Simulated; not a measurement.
**What a change does: geometry relaxation on Si36N**

System: Si36N (defect cell, 37 atoms in the cell, total charge −1).
Method of run A: DFT PBE, scalar-relativistic, plane waves, PAW, no spin polarisation.

The structure derives from a Materials Project entry. Text and figures count atoms from 1; the logs count them from 0 in places.

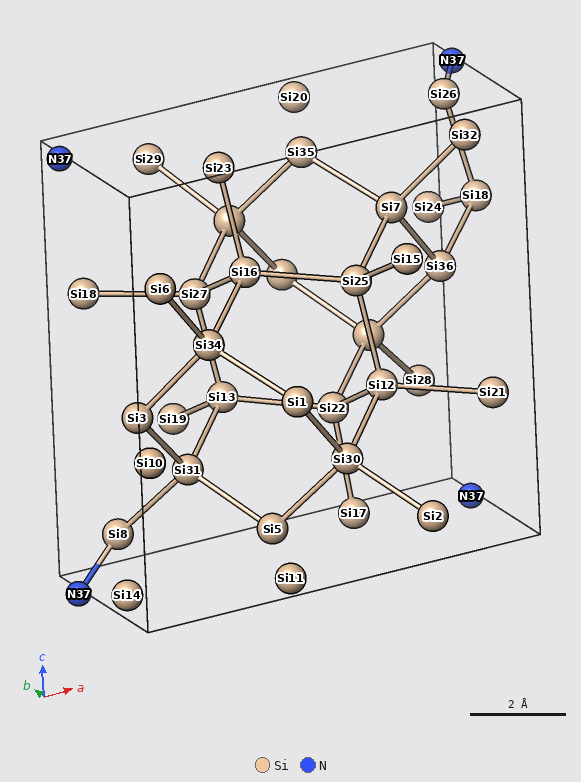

Fig. 1: The starting structure (ball-and-stick view of the cell of the calculation, seen slightly off an axis; atoms are numbered from 1 in the order of the input). An atom can appear more than once, as a periodic image. Near neighbours in the periodic cell (some may lie outside the picture): Si has 4 Si at 2.30 to 2.44 Å; Si has 1 N at 1.62 to 1.65 Å and 3 Si at 2.30 to 2.38 Å; N has 2 Si at 1.62 to 1.65 Å.

Input file, run A:
```yaml
crystal:
  lattice:
    - [-5.7769209609, 3.3353068718, -6.3650226989]
    - [5.7769209608, 3.3353068719, -6.3650226989]
    - [1.0e-10, -6.6706137437, -6.3650226989]
  atoms:
    - { symbol: Si, position: [0.4229141305, 0.0953881533, 0.4229334755] }
    - { symbol: Si, position: [0.7518546992, 0.09504835, 0.0861024242] }
    - { symbol: Si, position: [0.0894880661, 0.4266611064, 0.4177860319] }
    - { symbol: Si, position: [0.7537536351, 0.7621500084, 0.4153385738] }
    - { symbol: Si, position: [0.4178642328, 0.4267150635, 0.0894341516] }
    - { symbol: Si, position: [0.0888580372, 0.0931012703, 0.7580827294] }
    - { symbol: Si, position: [0.7523676403, 0.4243980259, 0.752343111] }
    - { symbol: Si, position: [0.1046973191, 0.7836691392, 0.1008251132] }
    - { symbol: Si, position: [0.4153365047, 0.7622347527, 0.7537164131] }
    - { symbol: Si, position: [0.0337978888, 0.0461096389, 0.3758118557] }
    - { symbol: Si, position: [0.375828649, 0.0461320813, 0.0338080737] }
    - { symbol: Si, position: [0.6978100251, 0.3719936518, 0.3644853218] }
    - { symbol: Si, position: [0.3667000351, 0.7070858131, 0.3667384872] }
    - { symbol: Si, position: [0.0312334063, 0.3658333236, 0.0312422124] }
    - { symbol: Si, position: [0.7022626804, 0.0357056092, 0.6960954398] }
    - { symbol: Si, position: [0.3644941692, 0.3720216792, 0.6978163011] }
    - { symbol: Si, position: [0.6833156745, 0.6973318647, 0.0299915184] }
    - { symbol: Si, position: [0.0266740612, 0.7008424157, 0.6821744781] }
    - { symbol: Si, position: [0.2978979267, 0.9722921178, 0.2978926207] }
    - { symbol: Si, position: [0.6361630531, 0.9639761527, 0.9621601623] }
    - { symbol: Si, position: [0.9624509283, 0.3055336814, 0.2955381113] }
    - { symbol: Si, position: [0.6291756363, 0.6359186355, 0.2925921631] }
    - { symbol: Si, position: [0.2955743515, 0.3055744508, 0.9624448611] }
    - { symbol: Si, position: [0.9627033853, 0.9648880997, 0.6359263476] }
    - { symbol: Si, position: [0.6284250543, 0.2996928868, 0.6284363004] }
    - { symbol: Si, position: [0.9405607841, 0.6248907382, 0.9451178243] }
    - { symbol: Si, position: [0.2925894645, 0.6359460551, 0.6291718348] }
    - { symbol: Si, position: [0.9114287017, 0.925381477, 0.2536889131] }
    - { symbol: Si, position: [0.2529511842, 0.9218119304, 0.9115451588] }
    - { symbol: Si, position: [0.5751816485, 0.2466352326, 0.2384504663] }
    - { symbol: Si, position: [0.2442198864, 0.5811237282, 0.2442097559] }
    - { symbol: Si, position: [0.906248885, 0.2436709968, 0.9084380451] }
    - { symbol: Si, position: [0.5745480089, 0.9116536738, 0.5745544632] }
    - { symbol: Si, position: [0.2384269755, 0.2466384638, 0.5751867766] }
    - { symbol: Si, position: [0.5643481242, 0.5767557133, 0.9020444214] }
    - { symbol: Si, position: [0.9021055521, 0.5766920522, 0.5643115165] }
    - { symbol: "N", position: [0.9940481955, 0.7619215786, 0.9917128925] }
  host:
    lattice:
      - [3.8512806406, 0.0, 0.0]
      - [-1.9256403203, 3.3353068718, 0.0]
      - [0.0, 0.0, 6.3650226989]
    atoms:
      - { symbol: Si, position: [0.3333333333, 0.6666666667, 0.0629309398] }
      - { symbol: Si, position: [0.6666666667, 0.3333333333, 0.5629309398] }
      - { symbol: Si, position: [0.3333333333, 0.6666666667, 0.4370690602] }
      - { symbol: Si, position: [0.6666666667, 0.3333333333, 0.9370690602] }
total_charge: -1
basis:
  ecutwfc: 420
  xc_grid: 2
kpoints:
  mp_grid: { grid: [2, 2, 2], shift: [0.5, 0.5, 0.5] }
hamiltonian:
  xc: pbe
scf:
  occupations: { method: gaussian, width: 0.02 }
output:
  forces: true
  stress: false
  eigenvalues: true
  charged_corrections:
    defect_position: [0.91666667, 0.91666667, 0.91666667]
    epsilon: [[12.6179, 0.0, 0.0], [0.0, 12.6179, 0.0], [0.0, 0.0, 13.7067]]
  write_density: true
  write_potential: true
  elf: true
  volumetric_format: npy
relax:
  adjacent_minimum: "off"
  f_tol: 0.025
  max_steps: 45
```

Command:
```bash
dft run input.yaml --threads 4 --pin off --max-ram 10240MiB --backend cpu --events-out ev --progress --plain --runs-dir out
```

Hardware: 4 threads of Intel Xeon @ 2.50GHz (Skylake/Cascade Lake), 32 GiB of memory available, shared host.

Output, shortened to warnings, some set-up lines, iterations and results (run A):
```
Basis set: ecut = 420 eV, 14403 PW (Γ), exchange–correlation on 128×128×128 points (8 copies of the dense FFT grid, shifted against one another)
Symmetry: 1 space group operations
k-points: 4 of 8 (time reversal used)
Initial density: superposition of atomic densities (neutral atoms scaled as one to the charged cell's electrons: chi_scale 0, normalization atom), corrected by the library's trained network
[...]
SCF iter   1: F=—  HF=-23264.566442 eV  |F-HF|=—  |Δ(HF+E_count)|=         —  Δρ=3.53e-3  dr2=1.03e-1  ethr=1.77e-3  ⟨swp⟩=6.0  Hψ=2076  notcnv=0  defer=81
SCF iter   2: F=—  HF=-23264.553574 eV  |F-HF|=—  |Δ(HF+E_count)|=   1.29e-2  Δρ=1.81e-3  dr2=2.08e-2  ethr=6.86e-5  ⟨swp⟩=2.0  Hψ=847  notcnv=0  defer=117
SCF iter   3: F=—  HF=-23264.551349 eV  |F-HF|=—  |Δ(HF+E_count)|=   2.22e-3  Δρ=9.27e-4  dr2=9.15e-3  ethr=1.39e-5  ⟨swp⟩=2.0  Hψ=662  notcnv=0  defer=117
SCF iter   4: F=—  HF=-23264.550250 eV  |F-HF|=—  |Δ(HF+E_count)|=   1.10e-3  Δρ=2.16e-4  dr2=4.19e-4  ethr=6.10e-6  ⟨swp⟩=2.0  Hψ=631  notcnv=0  defer=117
SCF iter   5: F=—  HF=-23264.550322 eV  |F-HF|=—  |Δ(HF+E_count)|=   7.30e-5  Δρ=6.18e-5  dr2=3.18e-5  ethr=2.80e-7  ⟨swp⟩=2.0  Hψ=631  notcnv=0  defer=117
[... 93 lines ...]
SCF iter   3: F=—  HF=-23264.735291 eV  |F-HF|=—  |Δ(HF+E_count)|=   1.27e-5  Δρ=7.94e-5  dr2=4.91e-5  ethr=8.80e-8  ⟨swp⟩=2.0  Hψ=631  notcnv=0  defer=117
SCF iter   4: F=—  HF=-23264.735538 eV  |F-HF|=—  |Δ(HF+E_count)|=   2.47e-4  Δρ=1.48e-5  dr2=1.43e-6  ethr=3.27e-8  ⟨swp⟩=2.0  Hψ=631  notcnv=0  defer=117
SCF iter   5: F=-23264.735539 eV  HF=-23264.735538 eV  |F-HF|=6.61e-8  |Δ(HF+E_count)|=   3.77e-7  Δρ=3.18e-6  dr2=9.21e-8  ethr=6.67e-11  ⟨swp⟩=13.0  Hψ=3524  notcnv=0
SCF 13 converged in 5 iterations: F = -23264.735539 eV  dr2 = 9.21e-8
relax step  13: F+E_penalty+E_count = -23264.73553851 eV  Δ(F+E_penalty+E_count) = -1.842e-4 eV  max|allowed force component| = 3.962e-3 eV/Å  Δτ_max = 0.0154 Å  (5 SCF …
SCF converged after 5 iterations
Free energy (F): -23264.735539 eV
Harris-Foulkes:  -23264.735538 eV  (|F-HF|=6.61e-8)
Internal energy: -23264.735539 eV  (E = F + TS)
E sigma→0 (E₀):  -23264.735539 eV
Fermi energy:    6.512002 eV
--- Per-component energies (eV) ---
  E_band       = 154.877105
  E_kinetic    = 1598.856222
  E_local      = -1413.523823  (includes V_loc(G=0)·N_el)
  E_nonlocal   = 983.823859
  E_hartree    = 432.968895
  E_xc         = -2056.091876
  E_vxc        = -1771.035347  (∫ρ·V_xc dr)
  E_paw        = -18588.523623  (= ΣΔE_a)
  E_vpaw       = -109.181194  (= ΣTr[D̂ρ^β])
  E_aug_tail   = 0.000316  (compensation charges beyond the density's cutoff)
  E_ewald      = -4222.245508
  E_smearing   = -0.000000  (= −TS)
  E_closure    = 0.000000  (closes the sum)
  E_deformation_potential = -12.460153  (in the stress; not in F)
  Σ components = -23264.735539   (vs F -23264.735539, Δ=0.00e0)
--- Forces (eV/Å), atoms counted from 1 ---
  atom   1  Si    -0.00241575    -0.00051449    -0.00024355
  atom   2  Si     0.00078562     0.00015832     0.00117297
  atom   3  Si     0.00263913     0.00037825     0.00021696
  atom   4  Si     0.00198024    -0.00073111    -0.00031355
  atom   5  Si    -0.00071570     0.00113186    -0.00126359
  atom   6  Si     0.00001179    -0.00031231     0.00197506
  atom   7  Si     0.00061294    -0.00022056    -0.00051949
  atom   8  Si    -0.00055195     0.00189129     0.00042863
  atom   9  Si    -0.00252279     0.00176839    -0.00212621
  atom  10  Si     0.00024991     0.00084982    -0.00009304
  atom  11  Si     0.00149830     0.00049957    -0.00067452
  atom  12  Si     0.00052193    -0.00141682    -0.00043709
  atom  13  Si     0.00010374    -0.00092579    -0.00088551
  atom  14  Si    -0.00368313    -0.00140548     0.00001036
  atom  15  Si     0.00152367     0.00034880     0.00095359
  atom  16  Si     0.00172767    -0.00040053    -0.00050701
  atom  17  Si    -0.00096386    -0.00060369     0.00078077
  atom  18  Si    -0.00043070    -0.00089273     0.00143541
  atom  19  Si    -0.00121050    -0.00126349     0.00003288
  atom  20  Si     0.00118979     0.00105164     0.00029510
  atom  21  Si     0.00018650     0.00053912    -0.00033764
  atom  22  Si     0.00054386     0.00097296     0.00046322
  atom  23  Si    -0.00030782    -0.00113551    -0.00032061
  atom  24  Si    -0.00004118     0.00104874    -0.00003750
  atom  25  Si    -0.00281441    -0.00000679    -0.00030320
  atom  26  Si     0.00329860     0.00228693     0.00155246
  atom  27  Si    -0.00048853     0.00111628     0.00110472
  atom  28  Si    -0.00021034     0.00024868    -0.00091709
  atom  29  Si     0.00006134    -0.00094807    -0.00298221
[...]
```

The input of run B differs as follows (lines with − go, lines with + come):
```diff
-total_charge: -1
+total_charge: 1
```

Predict how the results change.

The total energies belong to different systems, so their difference says nothing on which is more stable or more accurate. The gap of 0.80 eV on the mesh closes. A charged cell is computed with a uniform neutralising background, so its energy and pressure depend on the cell and aren't those of a real crystal. The SCF takes 30 iterations over all geometry steps against 77. On the same kind of shared host run B took about 0.38 times as long.

Output, shortened to warnings, some set-up lines, iterations and results (run B):
```
Basis set: ecut = 420 eV, 14403 PW (Γ), exchange–correlation on 128×128×128 points (8 copies of the dense FFT grid, shifted against one another)
Symmetry: 1 space group operations
k-points: 4 of 8 (time reversal used)
Initial density: superposition of atomic densities (neutral atoms scaled as one to the charged cell's electrons: chi_scale 0, normalization atom), corrected by the library's trained network
[...]
SCF iter   1: F=—  HF=-23276.790408 eV  |F-HF|=—  |Δ(HF+E_count)|=         —  Δρ=3.20e-3  dr2=9.75e-2  ethr=1.77e-3  ⟨swp⟩=6.0  Hψ=2046  notcnv=0  defer=82
SCF iter   2: F=—  HF=-23276.781471 eV  |F-HF|=—  |Δ(HF+E_count)|=   8.94e-3  Δρ=1.72e-3  dr2=3.51e-2  ethr=6.59e-5  ⟨swp⟩=2.0  Hψ=544  notcnv=0  defer=113
SCF iter   3: F=—  HF=-23276.775979 eV  |F-HF|=—  |Δ(HF+E_count)|=   5.49e-3  Δρ=2.53e-4  dr2=1.23e-3  ethr=2.37e-5  ⟨swp⟩=2.2  Hψ=663  notcnv=0  defer=113
SCF iter   4: F=—  HF=-23276.776450 eV  |F-HF|=—  |Δ(HF+E_count)|=   4.71e-4  Δρ=1.19e-4  dr2=2.22e-4  ethr=8.31e-7  ⟨swp⟩=2.0  Hψ=626  notcnv=0  defer=113
SCF iter   5: F=—  HF=-23276.776512 eV  |F-HF|=—  |Δ(HF+E_count)|=   6.24e-5  Δρ=4.27e-5  dr2=3.61e-5  ethr=1.50e-7  ⟨swp⟩=2.0  Hψ=628  notcnv=0  defer=113
[... 30 lines ...]
SCF iter   4: F=-23276.916124 eV  HF=-23276.916124 eV  |F-HF|=6.69e-10  |Δ(HF+E_count)|=   2.58e-9  Δρ=5.76e-7  dr2=2.20e-9  ethr=1.97e-11  ⟨swp⟩=2.0  Hψ=510  notcnv=0
SCF iter   5: F=-23276.916124 eV  HF=-23276.916124 eV  |F-HF|=2.15e-10  |Δ(HF+E_count)|=  2.26e-10  Δρ=3.19e-7  dr2=6.40e-10  ethr=1.49e-12  ⟨swp⟩=2.0  Hψ=628  notcnv=0
SCF iter   6: F=-23276.916124 eV  HF=-23276.916124 eV  |F-HF|=3.27e-11  |Δ(HF+E_count)|=  1.09e-11  Δρ=1.13e-7  dr2=8.88e-11  ethr=1.00e-12  ⟨swp⟩=5.0  Hψ=1894  notcnv=0
SCF 5 converged in 6 iterations: F = -23276.916124 eV  dr2 = 8.88e-11
relax step   5: F+E_penalty+E_count = -23276.91612380 eV  Δ(F+E_penalty+E_count) = -3.743e-8 eV  max|allowed force component| = 1.656e-2 eV/Å  Δτ_max = 0.0000 Å  (6 SCF …
SCF converged after 6 iterations
Free energy (F): -23276.916124 eV
Harris-Foulkes:  -23276.916124 eV  (|F-HF|=3.27e-11)
Internal energy: -23276.910602 eV  (E = F + TS)
E sigma→0 (E₀):  -23276.913363 eV
Entropy (-TS):   -0.005522 eV (-0.149 meV/atom)
Fermi energy:    5.907311 eV
--- Per-component energies (eV) ---
  E_band       = 140.805793
  E_kinetic    = 1570.213103
  E_local      = -1392.043371  (includes V_loc(G=0)·N_el)
  E_nonlocal   = 976.707875
  E_hartree    = 418.876467
  E_xc         = -2035.567591
  E_vxc        = -1744.348389  (∫ρ·V_xc dr)
  E_paw        = -18586.531871  (= ΣΔE_a)
  E_vpaw       = -107.476678  (= ΣTr[D̂ρ^β])
  E_aug_tail   = 0.000314  (compensation charges beyond the density's cutoff)
  E_ewald      = -4228.565528
  E_smearing   = -0.005522  (= −TS)
  E_closure    = 0.000000  (closes the sum)
  E_deformation_potential = 12.460153  (in the stress; not in F)
  Σ components = -23276.916124   (vs F -23276.916124, Δ=0.00e0)
--- Forces (eV/Å), atoms counted from 1 ---
  atom   1  Si    -0.00095046     0.00378158     0.00121506
  atom   2  Si    -0.00448064    -0.00425700    -0.00366504
  atom   3  Si    -0.00044909     0.00633477     0.00319393
  atom   4  Si    -0.00250923     0.00380836     0.00269862
  atom   5  Si    -0.00156677     0.00616866    -0.00272928
  atom   6  Si    -0.00235761    -0.00316164    -0.00067658
  atom   7  Si     0.00949225    -0.00402010    -0.00188151
  atom   8  Si     0.00664239    -0.01584197    -0.00021124
  atom   9  Si    -0.00413519    -0.00316819     0.00768019
  atom  10  Si     0.00021995    -0.00178713    -0.00142109
  atom  11  Si     0.00518931    -0.00714163     0.00514691
  atom  12  Si    -0.00118198    -0.00549272     0.00631594
  atom  13  Si    -0.00354192     0.00344296     0.00262430
  atom  14  Si    -0.00053910     0.00065859    -0.00402907
  atom  15  Si    -0.00010103    -0.00437606    -0.00204777
  atom  16  Si     0.00028214    -0.00113749    -0.00249845
  atom  17  Si     0.00324449     0.00086677    -0.00283613
  atom  18  Si    -0.00238564    -0.00295148     0.01656015
  atom  19  Si     0.00048067    -0.00601636     0.00207761
  atom  20  Si    -0.00680201     0.00051489     0.00146878
  atom  21  Si     0.00390189     0.00371732    -0.00116989
  atom  22  Si     0.00045304    -0.00042656     0.00395789
  atom  23  Si     0.00501441     0.00122772    -0.00188584
  atom  24  Si    -0.00595811     0.00580397    -0.00989463
  atom  25  Si    -0.00118753     0.00603118    -0.00143022
  atom  26  Si    -0.00189769     0.00056224     0.00939884
  atom  27  Si     0.00176420    -0.00016270    -0.00499464
  atom  28  Si     0.00289995     0.00608176     0.00748212
  atom  29  Si    -0.00276784     0.00204650    -0.00637879
[...]
```

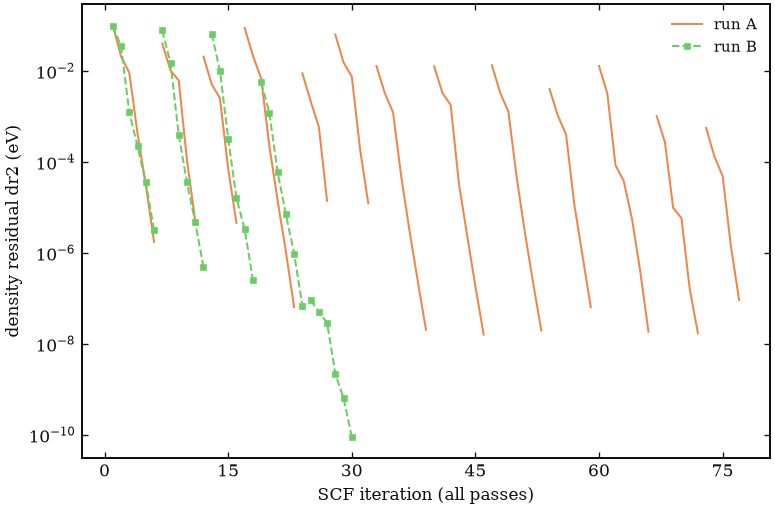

Fig. 2: Convergence of the two runs: density residual dr2 against the SCF iteration. A break in a curve parts two SCF passes. Run A takes 77 iterations in all, and run B takes 30.

The two runs side by side:

```tsv
quantity	run A	run B
outcome	converged	converged
free energy per atom (eV)	−628.7766	−629.1058
gap on the mesh (eV)	0.80	0.00
largest force (eV/Å)	0.004	0.021
SCF iterations	77	30
irreducible k-points	4	4
wall time (shared host)	2.4 min	55 s
```

For both runs: The cell is charged and computed with a neutralising background, so its energy and pressure depend on the cell and aren't those of a real crystal.
